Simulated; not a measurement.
# CrI2: the cost of one run

Computed with an electronic-structure code (DFT PBEsol+U (U_eff = 4 eV on Cr d), plane waves, PAW, unless a step's input says otherwise).

### Step 1. The system as given

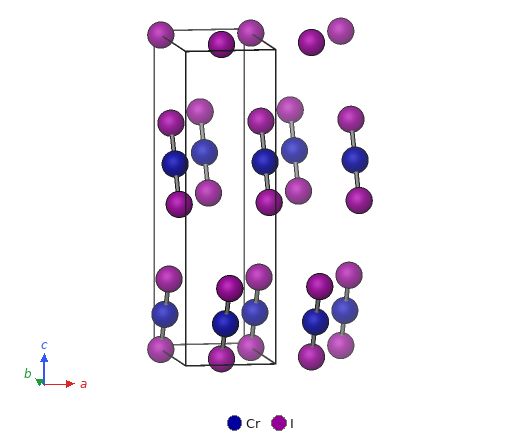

Start, viewed slightly off an axis; chromium blue, iodine purple. 2×1×1 cells are drawn. Atoms on the faces are drawn again on the opposite ones. The cell drawn here is the conventional one.

Coordinates:

```
CELL_PARAMETERS angstrom
1.95750 -3.78000 0.00000
1.95750 3.78000 0.00000
0.00000 0.00000 13.55300
ATOMIC_POSITIONS crystal
Cr 0.33600 0.66400 0.88000
Cr 0.66400 0.33600 0.38000
I 0.47000 0.53000 0.75900
I 0.53000 0.47000 0.25900
I 0.79300 0.20700 0.50000
I 0.20700 0.79300 0.00000
```

Magnetic order typed: opposed in the cell.

### Step 2. From atoms, symmetry kept, no search

Contents of input.yaml:

```yaml
crystal:
  lattice:
    - [1.95750006, -3.78000012, 0.0]
    - [1.95750006, 3.78000012, 0.0]
    - [0.0, 0.0, 13.55300043]
  atoms:
    - { symbol: Cr, position: [0.336, 0.664, 0.88], spin: 4.0 }
    - { symbol: Cr, position: [0.664, 0.336, 0.38], spin: -4.0 }
    - { symbol: I, position: [0.47, 0.53, 0.759] }
    - { symbol: I, position: [0.53, 0.47, 0.259] }
    - { symbol: I, position: [0.793, 0.207, 0.5] }
    - { symbol: I, position: [0.207, 0.793, 0.0] }
basis:
  ecutwfc: 420
  ecutrho_ratio: 4
kpoints:
  mp_grid: { grid: [6, 6, 2] }
hamiltonian:
  xc: pbesol
  hubbard:
    sites: [{ site: 0, l: d, u_eff: 4.0 }, { site: 1, l: d, u_eff: 4.0 }]
scf:
  occupations: { method: gaussian, width: 0.05 }
  lower_state_search: "off"
  max_iter: 150
output:
  forces: true
  stress: true
  eigenvalues: true
  populations: true
  hubbard: { sites: [{ site: 0, l: d }, { site: 1, l: d }] }
magnetization:
  spin_polarized: true
```

The run is started by

```console
$ dft run input.yaml --threads 4 --pin off --max-ram 6144MiB --backend cpu --events-out ev --progress --plain --runs-dir out
```

What time and memory should one allow on 4 threads of Arm Neoverse N1, shared host?

About 49 s, with a peak of 0.95 GiB.
